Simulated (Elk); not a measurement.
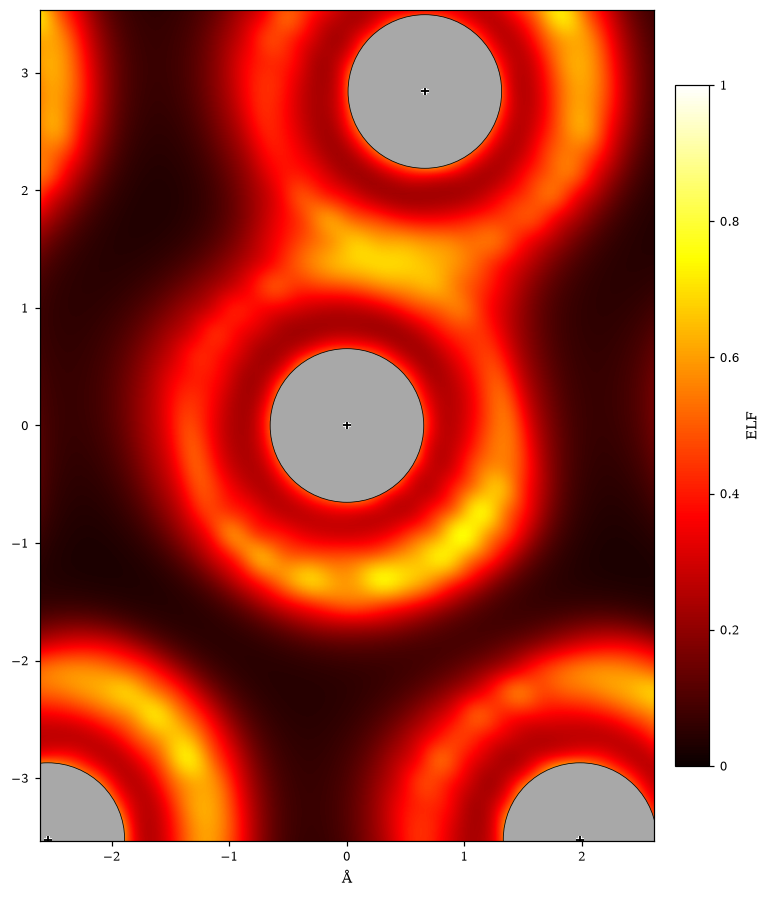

The ELF on a plane through atoms (crosses mark nuclei in the plane; grey discs cover the cores).

All numbers below come from DFT, PBE, all-electron APW+lo, Dirac cores, scalar-relativistic bands (Elk 11.2.3 (patched build)).

Candidates:
A. ZrS2, a = 3.63 Å, b = 3.63 Å, c = 5.85 Å, α = 90.00°, β = 90.00°, γ = 120.00°. Space group P-3m1.
B. Sb, a = 4.53 Å, b = 4.42 Å, c = 6.50 Å, α = 90.00°, β = 101.72°, γ = 90.00°. Space group P2₁/m; a cell that goes back to a database of computed crystals (as listed there, or changed since), not necessarily the ambient phase.
C. MoSe2, a = 3.29 Å, b = 3.29 Å, c = 19.39 Å, α = 90.00°, β = 90.00°, γ = 120.00°. Space group R3m; computed without spin polarisation.

### Which candidate gave the map?

Candidate B: Sb on the (010) plane of the conventional cell, which holds Sb. Sb–Sb (2.92 Å): the ELF peaks at about 0.70 between the atoms.

Run times: 3 timed runs behind this (inputs of 3 to 4 atoms) needed 2.6 to 16 min of wall time each, on one thread of various Arm Neoverse and Intel Xeon processors. Launch command: `OMP_NUM_THREADS=1 elk`. The hosts were shared, so the times are rough.
